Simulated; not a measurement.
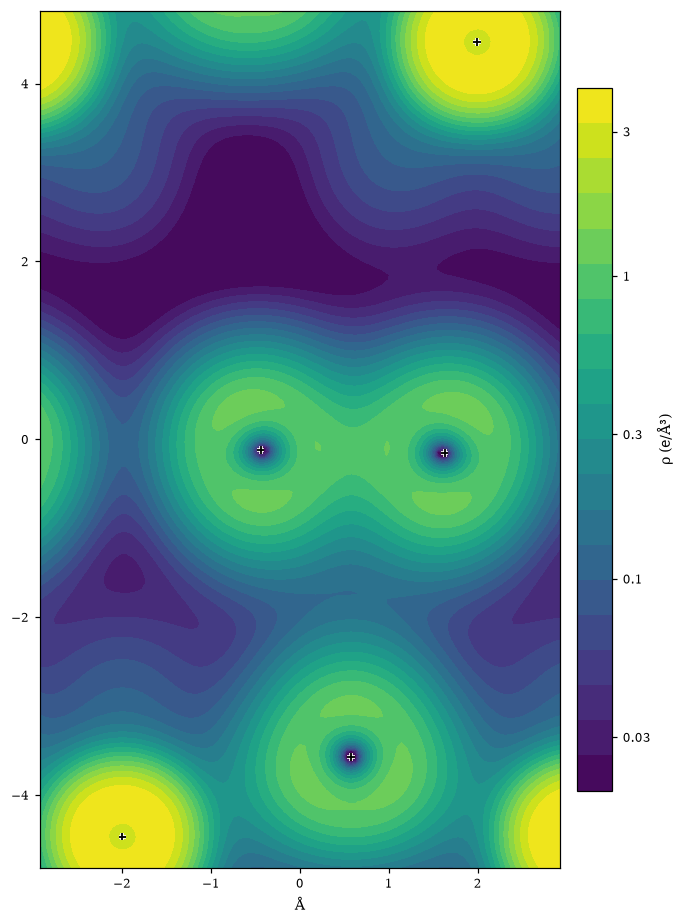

The valence pseudo-density on a plane through atoms (crosses mark nuclei in the plane).

These are results of DFT, PBE, plane waves, PAW, not measurements.

Candidates:
A. BaZnAsF, a = 4.23 Å, b = 4.23 Å, c = 9.56 Å, α = 90.00°, β = 90.00°, γ = 90.00°. Space group P4/nmm; a cell that goes back to a database of computed crystals (as listed there, or changed since), not necessarily the ambient phase; started from the database structure prototype, which need not be the ambient phase.
B. ZrS$_{3}$, a = 5.15 Å, b = 3.64 Å, c = 9.01 Å, α = 90.00°, β = 97.40°, γ = 90.00°. Space group P2₁/m; a cell that goes back to a database of computed crystals (as listed there, or changed since), not necessarily the ambient phase; started from the database structure prototype, which need not be the ambient phase.

> Which candidate gave the map?

Candidate B: ZrS$_{3}$ on the (010) plane of the conventional cell, which holds Zr and S. S–S (2.07 Å): the density is about 0.95 e/Å³ at the midpoint. Zr–S (2.72 Å): ρ is about 0.32 e/Å³ halfway.

Timing: two timed runs behind this (PBE band structure; inputs of 8 atoms) needed 13 s of wall time each, on 4 threads of Arm Neoverse V1. Launch command: `dft run input.yaml --threads 4 --pin off --max-ram 5529MiB --backend cpu --events-out ev --progress --plain --runs-dir out`. The hosts were shared, and the program was a development build.
